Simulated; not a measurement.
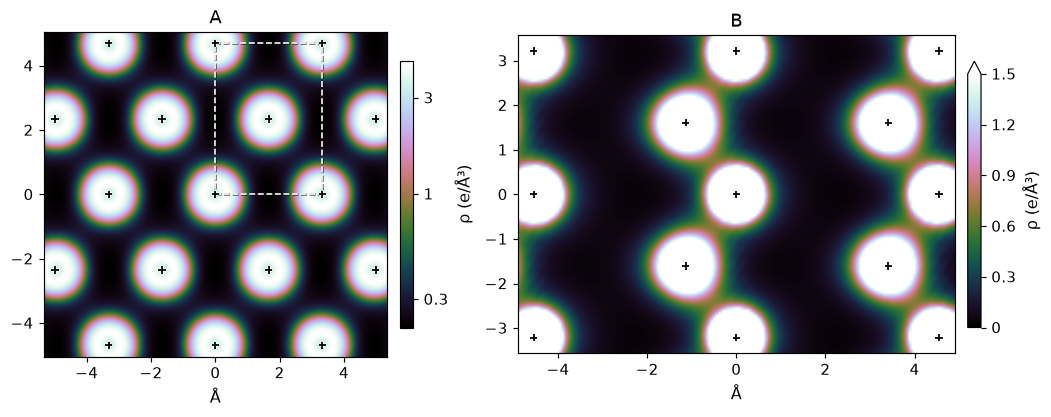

The valence pseudo-density of 2 systems, each on a plane through atoms (crosses mark nuclei in the plane).

The calculation used DFT PBE, scalar-relativistic, plane waves, PAW.

System 1: Ta, the (11̄0) plane of the conventional cell. Space group Im-3m; computed without spin polarisation.

```xyz
2
Lattice="3.3218 0.0000 0.0000 0.0000 3.3218 0.0000 0.0000 0.0000 3.3218" Properties=species:S:1:pos:R:3 pbc="T T T"
Ta    0.0000    0.0000    0.0000
Ta    1.6609    1.6609    1.6609
```

System 2: GaN, the (110) plane of the conventional cell. Space group F-43m; a cell that goes back to a database of computed crystals (as listed there, or changed since), not necessarily the ambient phase.

```xyz
8
Lattice="4.5485 0.0000 0.0000 0.0000 0.0000 -4.5485 0.0000 4.5485 0.0000" Properties=species:S:1:pos:R:3 pbc="T T T"
Ga    2.2742    0.0000   -2.2742
Ga    0.0000    2.2742   -2.2742
Ga    0.0000    0.0000    0.0000
Ga    2.2742    2.2742    0.0000
N     3.4114    1.1371   -3.4114
N     1.1371    3.4114   -3.4114
N     1.1371    1.1371   -1.1371
N     3.4114    3.4114   -1.1371
```

### Which map belongs to which system?

Panel A is system 1, Ta: the plane holds Ta. Ta–Ta (2.88 Å): ρ at the midpoint is about 0.3 e/Å³. Panel B is system 2, GaN: the plane holds Ga and N. Ga–N (1.97 Å): ρ is about 0.72 e/Å³ halfway.

Of two timed runs behind this (PBE cell relaxation), the shorter needed 9.4 s of wall time and the longer 12 s, on one thread of AMD EPYC 7R43 (Zen 3) or Arm Neoverse V2. Launch command of the longer: `dft run input.yaml --threads 1 --pin off --max-ram 2560MiB --backend cpu --events-out ev --progress --plain --runs-dir out`. The hosts were shared, so the times are rough. The program was a development build.
